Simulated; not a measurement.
The compound is CuRhO2 (space group R-3m, No. 166), taken as the geometry relaxed with DFT, PBE, plane waves, PAW.

```
Cu Rh O
1.0
     3.12243    0.00000    0.00000
    -1.56122    2.70410    0.00000
     0.00000    0.00000   17.11476
Cu Rh O
3 3 6
Direct
  0.00000 0.00000 0.00000
  0.66667 0.33333 0.33333
  0.33333 0.66667 0.66667
  0.66667 0.33333 0.83333
  0.33333 0.66667 0.16667
  0.00000 0.00000 0.50000
  0.00000 0.00000 0.89213
  0.33333 0.66667 0.77454
  0.66667 0.33333 0.22546
  0.00000 0.00000 0.10787
  0.33333 0.66667 0.55880
  0.66667 0.33333 0.44120
```

Bonds are taken as Cu–O below 2.1 Å and O–Rh below 2.3 Å. Simplification: prune 0- and 1-connected atoms, fold 2-connected ones into links.

Derive the underlying net.

The result is a binodal (4,6)-connected, three-periodic net: O is a 4-connected node; Rh is a 6-connected node, in the ratio 2:1. Cu becomes part of the edges. It is a single net, without interpenetration.

| node | links | point symbol | coordination sequence |
| --- | --- | --- | --- |
| O | 4 | 4^3.6^3 | 4 15 27 49 |
| Rh | 6 | 4^6.6^6.8^3 | 6 12 30 50 |

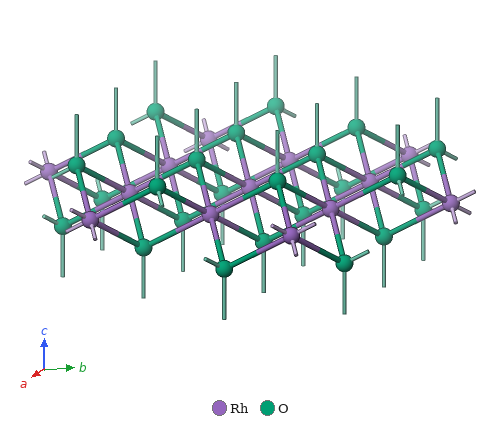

Nodes are coloured by element. Short stubs are edges that leave the cut-out.

The PBE relaxation behind this (4 atoms in its input) took 14 s on 2 threads of AMD EPYC 7R13 (Zen 3), with a peak memory of 0.56 GiB. Command: `dft run input.yaml --threads 2 --pin off --max-ram 29491MiB --backend cpu --events-out ev --progress --plain --runs-dir out`. The host was shared, so the time is rough. The program was a development build.
